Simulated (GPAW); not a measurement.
```
Si
1.0
     2.62054    0.00000    0.00000
    -1.31027    2.26946    0.00000
     0.00000    0.00000    2.46635
Si
1
Direct
  0.00000 0.00000 0.00000
```

Space group P6/mmm; a cell that goes back to a database of computed crystals (as listed there, or changed since), not necessarily the ambient phase; computed pressure about 4 GPa in this cell.

The calculation used GPAW 26.7.0, Kohn-Sham DFT of a periodic cell, PBE, GPAW PAW data sets (gpaw-data 1.2.1).

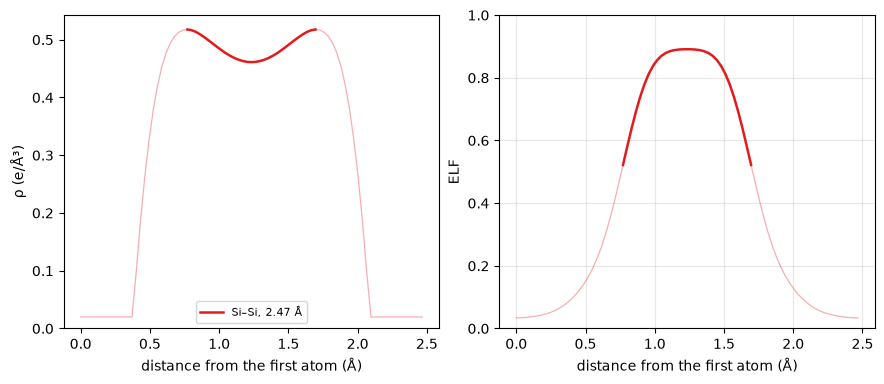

Si. Valence charge density (pseudo) and ELF along straight lines between neighbouring atoms. Thin, pale parts lie inside the atomic spheres.

The density is the valence pseudo-density of a PAW calculation; it isn't the true density close to the nuclei.

**What can be read from the curves?**

Si–Si (2.47 Å): ρ is about 0.46 e/Å³ halfway; the ELF peaks at about 0.90 between the atoms: a shared electron pair.

Time and hardware: the PBE single point behind this took 6.3 s on one thread of Arm Neoverse V2. The host was shared with other jobs, which can slow a run.
